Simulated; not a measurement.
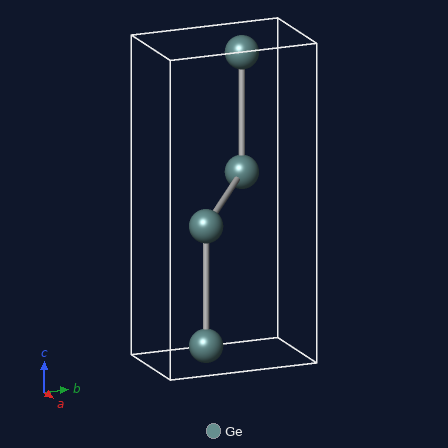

System: Ge, space group P6_3/mmc (No. 194). The picture shows the cell.

Starting cell:
```yaml
crystal:
  lattice:
    - [3.99697, 0.00000, 0.00000]
    - [-1.99848, 3.46148, 0.00000]
    - [0.00000, 0.00000, 6.59637]
  atoms:
    - { symbol: Ge, position: [0.66667, 0.33333, 0.06291] }
    - { symbol: Ge, position: [0.33333, 0.66667, 0.56291] }
    - { symbol: Ge, position: [0.66667, 0.33333, 0.43709] }
    - { symbol: Ge, position: [0.33333, 0.66667, 0.93709] }
```

Displacement pattern for amplitude 1 (x, y, z for each atom, in the order of the cell):
| atom | x | y | z |
| --- | --- | --- | --- |
| Ge1 | −0.71 | −0.71 | 0.00 |
| Ge2 | 0.71 | 0.71 | 0.00 |
| Ge3 | 0.71 | 0.71 | 0.00 |
| Ge4 | −0.71 | −0.71 | 0.00 |

How it was computed, with an electronic-structure code: a normal mode of the cell frozen into a crystal at growing amplitude, by plane-wave density functional theory with PAW datasets, free energies less that of the undisturbed cell, pressure positive in compression; scalar-relativistic. Level: PBEsol, no spin polarisation.

- wave cutoff: 420 eV
- k mesh: 12×12×8
- occupations: Gaussian
- smearing width: 0.15 eV
- k shift: (0, 0, 0) (mesh steps)
- start: relaxed

The points at mode amplitude −0.09, −0.03, 0.06 and 0.12 follow from computed ones by symmetry.

Predict the energy change, force along the mode and pressure against mode amplitude. The mode amplitude takes the values −0.120, −0.090, −0.060, −0.030, 0.000, 0.015, 0.030, 0.045, 0.060, 0.075, 0.090, 0.105, 0.120 Å.

The energy change is 20.8 meV/cell at mode amplitude −0.120 Å and 20.8 meV/cell at 0.120 Å; the lowest computed point is at mode amplitude 0.000 Å (0.0 meV/cell), and no other minimum shows. The force along the mode falls from 0.3585 eV/Å at mode amplitude −0.120 Å to −0.3585 eV/Å at 0.120 Å, and changes sign near 0.000 Å. The pressure goes from −0.154 GPa at mode amplitude −0.120 Å to −0.154 GPa at 0.120 Å, not monotonically, with a high of −0.006 GPa at 0.000 Å. The harmonic force constant k (E = k x²/2 near the start) is 2.78 eV/Å². The phonon wavenumber is 51 cm⁻¹.

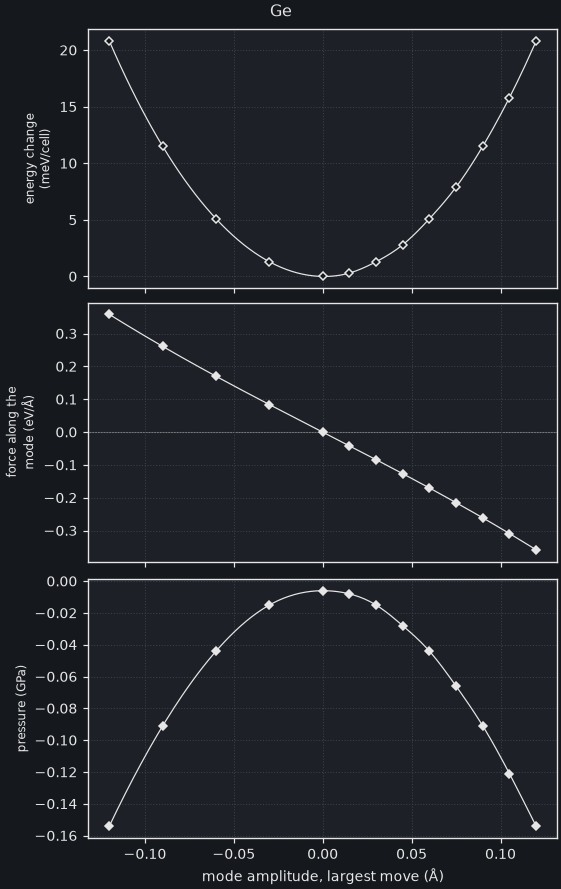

Time and hardware: 9 of the runs behind this (PBEsol single point; inputs of 4 atoms) needed 7.2 to 54 s of wall time each (median 35 s), on 2 threads of AMD EPYC 7R43 (Zen 3). Launch command: `dft run input.yaml --threads 2 --pin off --max-ram 5120MiB --backend cpu --events-out ev --progress --plain --runs-dir out`. The hosts were shared with other jobs. The program was a development build.
